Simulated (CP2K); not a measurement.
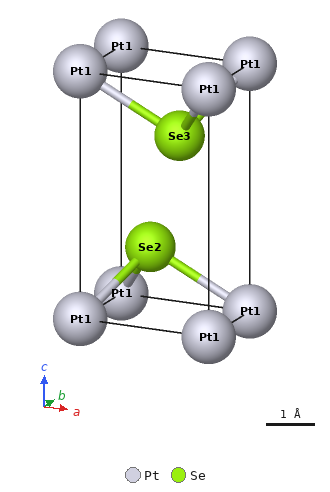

Fig. 1: The structure (ball-and-stick view of the cell of the calculation, seen slightly off an axis; atoms are numbered from 1 in the order of the input). An atom can appear more than once, as a periodic image. Near neighbours in the periodic cell (some may lie outside the picture): Pt has 6 Se at 2.51 Å; Se has 3 Pt at 2.51 Å.

## Single-point calculation of PtSe2

System: PtSe2 (P-3m1, 3 atoms in the cell).
Method: with the settings of its input (CP2K 2026.2).

The structure derives from an entry of the Crystallography Open Database. The geometry comes from this level: r2scan-rvv10. It belongs to a series of runs on one base structure; here: ELECTRONIC_TEMPERATURE = 3000.

### The input
```
&GLOBAL
 PROJECT run
 RUN_TYPE ENERGY_FORCE
 PRINT_LEVEL LOW
&END GLOBAL
&FORCE_EVAL
 METHOD QS
 STRESS_TENSOR ANALYTICAL
 &DFT
  BASIS_SET_FILE_NAME BASIS_MOLOPT
  POTENTIAL_FILE_NAME GTH_POTENTIALS
  &QS
   EXTRAPOLATION USE_GUESS
  &END QS
  &MGRID
   CUTOFF 350
   REL_CUTOFF 50
  &END MGRID
  &XC
   &XC_FUNCTIONAL PBE
   &END XC_FUNCTIONAL
  &END XC
  &KPOINTS
   SCHEME MONKHORST-PACK 5 5 5
   SYMMETRY F
   FULL_GRID F
  &END KPOINTS
  &SCF
   ADDED_MOS 9
   EPS_SCF 1e-6
   MAX_SCF 80
   &DIAGONALIZATION
   &END DIAGONALIZATION
   &MIXING
    METHOD BROYDEN_MIXING
    ALPHA 0.3
   &END MIXING
   &SMEAR
    METHOD FERMI_DIRAC
    ELECTRONIC_TEMPERATURE [K] 3000
   &END SMEAR
   &PRINT
    &ITERATION_INFO
    &END ITERATION_INFO
   &END PRINT
  &END SCF
  &PRINT
   &BAND_STRUCTURE
    FILE_NAME bands.bs
    ADDED_MOS 6
    &KPOINT_SET
     UNITS B_VECTOR
     SPECIAL_POINT 0.00000000 0.00000000 0.00000000
     NPOINTS 0
    &END KPOINT_SET
    &KPOINT_SET
     UNITS B_VECTOR
     SPECIAL_POINT 0.50000000 0.00000000 0.00000000
     NPOINTS 0
    &END KPOINT_SET
    &KPOINT_SET
     UNITS B_VECTOR
     SPECIAL_POINT 0.33333333 0.33333333 0.00000000
     NPOINTS 0
    &END KPOINT_SET
    &KPOINT_SET
     UNITS B_VECTOR
     SPECIAL_POINT 0.00000000 0.00000000 0.50000000
     NPOINTS 0
    &END KPOINT_SET
    &KPOINT_SET
     UNITS B_VECTOR
     SPECIAL_POINT 0.50000000 0.00000000 0.50000000
     NPOINTS 0
    &END KPOINT_SET
    &KPOINT_SET
     UNITS B_VECTOR
     SPECIAL_POINT 0.33333333 0.33333333 0.50000000
     NPOINTS 0
    &END KPOINT_SET
    &KPOINT_SET
     UNITS B_VECTOR
     SPECIAL_POINT 0.30000000 0.30000000 0.00000000
     NPOINTS 0
    &END KPOINT_SET
    &KPOINT_SET
     UNITS B_VECTOR
     SPECIAL_POINT 0.00000000 0.25000000 0.33333333
     NPOINTS 0
    &END KPOINT_SET
   &END BAND_STRUCTURE
  &END PRINT
 &END DFT
 &SUBSYS
  &CELL
   A 3.72865996 0.00000000 0.00000000
   B -1.86432998 3.22911425 0.00000000
   C -0.00000000 0.00000000 5.27703342
  &END CELL
  &COORD
   SCALED
   Pt 0.00000000 0.00000000 0.00000000
   Se 0.33333333 0.66666667 0.24622231
   Se 0.66666667 0.33333333 0.75377769
  &END COORD
  &KIND Pt
   BASIS_SET SZV-MOLOPT-SR-GTH
   POTENTIAL GTH-PBE
  &END KIND
  &KIND Se
   BASIS_SET SZV-MOLOPT-SR-GTH
   POTENTIAL GTH-PBE
  &END KIND
 &END SUBSYS
 &PRINT
  &STRESS_TENSOR
  &END STRESS_TENSOR
  &FORCES
  &END FORCES
 &END PRINT
&END FORCE_EVAL
```

Hardware: 2 threads of Arm Neoverse V1, 24 GiB of memory available, shared host.

Launch command:
```bash
cp2k.psmp -i run.inp
```

### Output
```
rdzsj4

 CP2K| version string:                                       CP2K version 2026.2
 CP2K|            -lib tblite libvori libbqb
 CP2K| Input file name                                                   run.inp

 GLOBAL| Force Environment number                                              1
 GLOBAL| Cholesky decomposition library                                ScaLAPACK
 GLOBAL| Direct generalized diagonalization requested                          F
 GLOBAL| Matrix multiplication library                                 ScaLAPACK

 GENERATE|  Preliminary Number of Bonds generated:                             0
 GENERATE|  Achieved consistency in connectivity generation.

 *******************************************************************************
 *******************************************************************************
 **                                                                           **
 **     #####                         ##              ##                      **
 **    ##   ##            ##          ##              ##                      **
 **   ##     ##                       ##            ######                    **
 **   ##     ##  ##   ##  ##   #####  ##  ##   ####   ##    #####    #####    **
 **   ##     ##  ##   ##  ##  ##      ## ##   ##      ##   ##   ##  ##   ##   **
 **   ##  ## ##  ##   ##  ##  ##      ####     ###    ##   ######   ######    **
 **    ##  ###   ##   ##  ##  ##      ## ##      ##   ##   ##       ##        **
 **     #######   #####   ##   #####  ##  ##  ####    ##    #####   ##        **
 **           ##                                                    ##        **
 **                                                                           **
 **                                                ... make the atoms dance   **
 **                                                                           **
 **                      J. Chem. Phys. 152, 194103 (2020)                    **
 **                                                                           **
 *******************************************************************************

 *** available. The full set of unoccupied MOs will be used. Use           ***
 *** 'ADDED_MOS -1' to always use all available MOs and to get rid of this ***
 *** warning.                                                              ***

 TOTAL NUMBERS AND MAXIMUM NUMBERS

  Total number of            - Atomic kinds:                                   2
                             - Atoms:                                          3
                             - Shell sets:                                     3
                             - Shells:                                         8
                             - Primitive Cartesian functions:                 14
                             - Cartesian basis functions:                     19
                             - Spherical basis functions:                     18

  Maximum angular momentum of- Orbital basis functions:                        2
                             - Local part of the GTH pseudopotential:          2
                             - Non-local part of the GTH pseudopotential:      5

 SCF PARAMETERS         Density guess:                                    ATOMIC
                        --------------------------------------------------------
                        max_scf:                                              80
                        max_scf_history:                                       0
                        max_diis:                                              4
                        --------------------------------------------------------
                        eps_scf:                                        1.00E-06
                        eps_scf_history:                                0.00E+00
                        eps_diis:                                       1.00E-01
                        eps_eigval:                                     1.00E-05
                        --------------------------------------------------------
                        level_shift [a.u.]:                             0.000000
                        added MOs                                         3    0
                        --------------------------------------------------------
                        Mixing method:                            BROYDEN_MIXING
                                                charge density mixing in g-space
                        --------------------------------------------------------
                        Smear method:                                FERMI_DIRAC
                        Electronic temperature [K]:                       3000.0
                        Electronic temperature [a.u.]:                  9.50E-03
                        Accuracy threshold:                             1.00E-10
                        --------------------------------------------------------
                        No outer SCF

 Extrapolation method: initial_guess

 Number of electrons:                                                         30
 Number of occupied orbitals:                                                 15
 Number of molecular orbitals:                                                18

 Number of orbital functions:                                                 18
 Number of independent orbital functions:                                     18

 SCF WAVEFUNCTION OPTIMIZATION

  ------------------------------------------------------------------------------
     1 NoMix/Diag. 0.30E+00    0.2     0.55586349      -139.3097181848 -1.39E+02
     2 Broy./Diag. 0.30E+00    0.3     0.26282715      -140.2992530799 -9.90E-01
     3 Broy./Diag. 0.30E+00    0.3     0.03772942      -139.0316633593  1.27E+00
     4 Broy./Diag. 0.30E+00    0.2     0.01950906      -138.9347590901  9.69E-02
     5 Broy./Diag. 0.30E+00    0.3     0.00149738      -138.9324165619  2.34E-03
     6 Broy./Diag. 0.30E+00    0.3     0.00124056      -138.9445339134 -1.21E-02
     7 Broy./Diag. 0.30E+00    0.3     0.00006713      -138.9411697211  3.36E-03
     8 Broy./Diag. 0.30E+00    0.3     0.00008586      -138.9396238582  1.55E-03
     9 Broy./Diag. 0.30E+00    0.3     0.00000293      -138.9394594788  1.64E-04
    10 Broy./Diag. 0.30E+00    0.3     0.00000588      -138.9393587963  1.01E-04
    11 Broy./Diag. 0.30E+00    0.3     0.00000033      -138.9393550924  3.70E-06

  *** SCF run converged in    11 steps ***

  Electronic density on regular grids:        -29.9999999973        0.0000000027
  Core density on regular grids:               29.9999999967       -0.0000000033
  Total charge density on r-space grids:       -0.0000000006
  Total charge density g-space grids:          -0.0000000006

  Overlap energy of the core charge distribution:               0.00000000391652
  Self energy of the core charge distribution:               -222.62257214343231
  Core Hamiltonian energy:                                     50.82693107332568
  Hartree energy:                                              48.93098299832187
  Exchange-correlation energy:                                -16.06812185467627
  Electronic entropic energy:                                  -0.00657517702558
  Fermi energy:                                                 0.30943505581369

  Total energy:                                              -138.93935509242507
  Total energy (extrapolated to T->0):                       -138.93606750391228

 KPOINTS| Band Structure Calculation
 KPOINTS| Number of k-point sets                                               8
 KPOINTS| Number of added MOs/bands                                            6
 KPOINTS| Number of k-points in set    1                                       1
 KPOINTS| In units of b-vector [2pi/Bohr]
 KPOINTS| Special point     1 not specifi     0.000000     0.000000     0.000000
 KPOINTS| Time for k-point line                                            0.001
 KPOINTS| Number of k-points in set    2                                       1
 KPOINTS| In units of b-vector [2pi/Bohr]
 KPOINTS| Special point     1 not specifi     0.500000     0.000000     0.000000
 KPOINTS| Time for k-point line                                            0.001
 KPOINTS| Number of k-points in set    3                                       1
 KPOINTS| In units of b-vector [2pi/Bohr]
 KPOINTS| Special point     1 not specifi     0.333333     0.333333     0.000000
 KPOINTS| Time for k-point line                                            0.001
 KPOINTS| Number of k-points in set    4                                       1
 KPOINTS| In units of b-vector [2pi/Bohr]
 KPOINTS| Special point     1 not specifi     0.000000     0.000000     0.500000
 KPOINTS| Time for k-point line                                            0.001
 KPOINTS| Number of k-points in set    5                                       1
 KPOINTS| In units of b-vector [2pi/Bohr]
 KPOINTS| Special point     1 not specifi     0.500000     0.000000     0.500000
 KPOINTS| Time for k-point line                                            0.001
 KPOINTS| Number of k-points in set    6                                       1
 KPOINTS| In units of b-vector [2pi/Bohr]
 KPOINTS| Special point     1 not specifi     0.333333     0.333333     0.500000
 KPOINTS| Time for k-point line                                            0.001
 KPOINTS| Number of k-points in set    7                                       1
 KPOINTS| In units of b-vector [2pi/Bohr]
 KPOINTS| Special point     1 not specifi     0.300000     0.300000     0.000000
 KPOINTS| Time for k-point line                                            0.001
 KPOINTS| Number of k-points in set    8                                       1
 KPOINTS| In units of b-vector [2pi/Bohr]
 KPOINTS| Special point     1 not specifi     0.000000     0.250000     0.333333
 KPOINTS| Time for k-point line                                            0.001

 ENERGY| Total FORCE_EVAL ( QS ) energy [hartree]           -138.939353806690491

 FORCES| Atomic forces [hartree/bohr]
 FORCES|   Atom     x               y               z               |f|
 FORCES|      1 -1.27251884E-14 -2.83199304E-07  5.07340680E-07   5.81030473E-07
 FORCES|      2  9.41661183E-09  3.92929672E-07  3.86848129E-02   3.86848129E-02
 FORCES|      3 -9.41661243E-09 -1.09725097E-07 -3.86853203E-02   3.86853203E-02
 FORCES| Sum    -1.33213021E-14  5.27138969E-12 -3.25810490E-11
 FORCES| Total atomic force                                       3.30047342E-11

 STRESS| Analytical stress tensor [bar]
 STRESS|                        x                   y                   z
 STRESS|      x        2.03556744179E+05   3.47117948292E-01   1.16412703821E-02
 STRESS|      y        3.47117948292E-01   2.03557518941E+05  -1.93965907668E+00
 STRESS|      z        1.16412703821E-02  -1.93965907668E+00   1.58904318270E+05
 STRESS| 1/3 Trace                                             1.88672860464E+05
 STRESS| Determinant                                           6.58428080196E+15

 STRESS| Eigenvectors and eigenvalues of the analytical stress tensor [bar]
 STRESS|                        1                   2                   3
 STRESS| Eigenvalues   1.58904318186E+05   2.03556611423E+05   2.03557651782E+05
 STRESS|      x          -0.000000261046      0.934019988351      0.357220745982
 STRESS|      y           0.000043438301     -0.357220745635      0.934019987474
 STRESS|      z           0.999999999057      0.000015760885     -0.000040478990
```

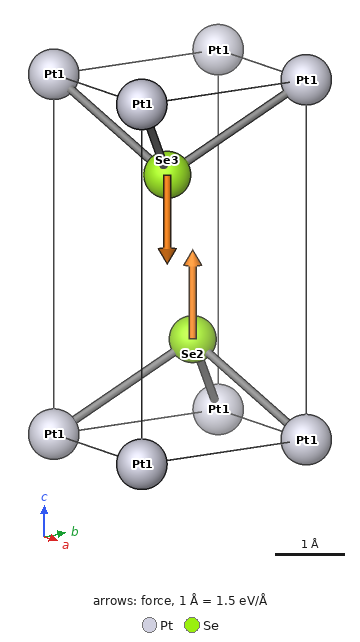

Fig. 2: Forces on the atoms as orange arrows (ball-and-stick view of the cell of the calculation, seen slightly off an axis; atoms are numbered from 1 in the order of the input). The largest act on Se2, Se3 (1.99 eV/Å). The geometry is not a stationary point of this energy.

### Key numbers

- outcome: converged
- space group (tolerance 0.01 Å): P-3m1 (164)
- electrons treated: 30
- free energy: −3780.7324 eV
- band gap: none (metallic)
- pressure: 18.87 GPa
- largest force (length of the vector): 1.989 eV/Å
- wall time: 3.6 s (CPU time 6.3 s)
- peak memory: 0.21 GiB

### Notes

Settings noted for this run: ELECTRONIC_TEMPERATURE = 3000. Spin–orbit coupling is left out, which matters for Pt. The cell is under a pressure of 18.9 GPa at this level, so it is not at its volume of zero pressure.
